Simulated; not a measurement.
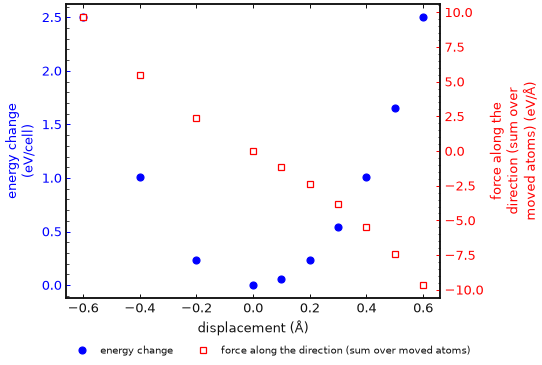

Plotted: energy change and force along the direction (sum over moved atoms) against displacement for MgO₂, space group R-3m (No. 166).

Starting cell:
```yaml
crystal:
  lattice:
    - [-3.16765, -1.82884, 3.45737]
    - [3.16765, -1.82884, 3.45737]
    - [0.00000, 3.65768, 3.45737]
  atoms:
    - { symbol: Mg, position: [0.00000, 0.00000, 0.00000] }
    - { symbol: Mg, position: [0.50000, 0.50000, 0.00000] }
    - { symbol: Mg, position: [0.50000, 0.00000, 0.50000] }
    - { symbol: Mg, position: [0.00000, 0.50000, 0.50000] }
    - { symbol: O, position: [0.42914, 0.42914, 0.42914] }
    - { symbol: O, position: [0.92914, 0.92914, 0.42914] }
    - { symbol: O, position: [0.92914, 0.42914, 0.92914] }
    - { symbol: O, position: [0.42914, 0.92914, 0.92914] }
    - { symbol: O, position: [0.57086, 0.57086, 0.57086] }
    - { symbol: O, position: [0.07086, 0.07086, 0.57086] }
    - { symbol: O, position: [0.07086, 0.57086, 0.07086] }
    - { symbol: O, position: [0.57086, 0.07086, 0.07086] }
```

Computed with an electronic-structure code: one atom of a crystal moved along a line, all else fixed, by plane-wave density functional theory with PAW datasets, free energies less that of the undisturbed cell; scalar-relativistic. Level: PBEsol, no spin polarisation.

| setting | value |
| --- | --- |
| wave cutoff | 420 eV |
| k mesh | 6×6×6 |
| occupations | Gaussian |
| smearing width | 0.05 eV |
| k shift | (0, 0, 0) (mesh steps) |
| start | relaxed |
| moved atom | 1 |
| direction | (1, 0, 0) (Cartesian unit vector) |

The points at displacement −0.4, 0.2 and 0.6 follow from computed ones by symmetry.

Question: Does the undistorted structure sit at the bottom of the curve?

Answer: Yes: the energy rises on both sides of the starting structure, which is therefore a minimum along this path.

Question: How does the force along the direction (sum over moved atoms) vary with displacement?

Answer: It falls from 9.7 eV/Å at displacement −0.6 Å to −9.7 eV/Å at 0.6 Å, and changes sign near 0.0 Å.

Timing: 7 of the runs behind this (PBEsol single point; inputs of 12 atoms) took 6.3 to 36 s of wall time each (median 23 s), on one thread of Intel Xeon Platinum 8488C (Sapphire Rapids). Launch command: `dft run input.yaml --threads 1 --pin off --max-ram 2560MiB --backend cpu --events-out ev --progress --plain --runs-dir out`. The hosts were shared with other jobs. The program was a development build.
